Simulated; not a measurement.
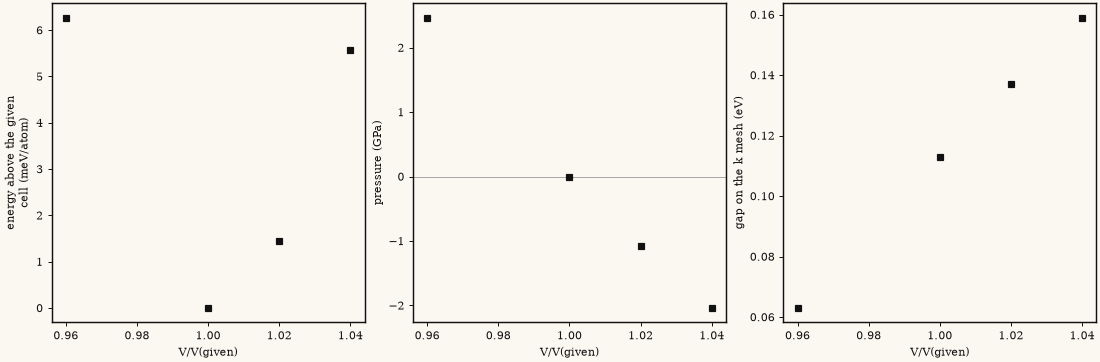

The figure shows the energy above the given cell, pressure and gap on the k mesh against V/V(given) for Mg₂Si, space group Fm-3m (No. 225).

Structure:
```yaml
crystal:
  lattice:
    - [0.00000, 3.16305, 3.16305]
    - [3.16305, 0.00000, 3.16305]
    - [3.16305, 3.16305, 0.00000]
  atoms:
    - { symbol: Mg, position: [0.25000, 0.25000, 0.25000] }
    - { symbol: Mg, position: [0.75000, 0.75000, 0.75000] }
    - { symbol: Si, position: [0.00000, 0.00000, 0.00000] }
```

Calculation: plane-wave density functional theory, PAW datasets, Gaussian smearing 0.05 eV: equation of state, the given cell scaled in volume with shape and atoms relaxed at each volume (as far as symmetry leaves them free); third-order Birch-Murnaghan fit. Level: PBEsol, no spin polarisation.

- PAW set: soft_2
- wave cutoff: 420 eV
- k mesh: 8×8×8
- symmetry use: detected

V(given) is 21.10 Å³/atom.

The point at V/V(given) 0.98 is left out of the plot. What does the calculation give there?

```csv
V/V(given),energy above the given cell (meV/atom),pressure (GPa),gap on the k mesh (eV)
0.98,1.51,1.166,0.089
```

Cost: 5 of the runs behind this (PBEsol single point; inputs of 3 atoms) needed 1 to 4.3 s of wall time each (median 1.1 s), on 4 threads (processor not recorded). The program was a development build.
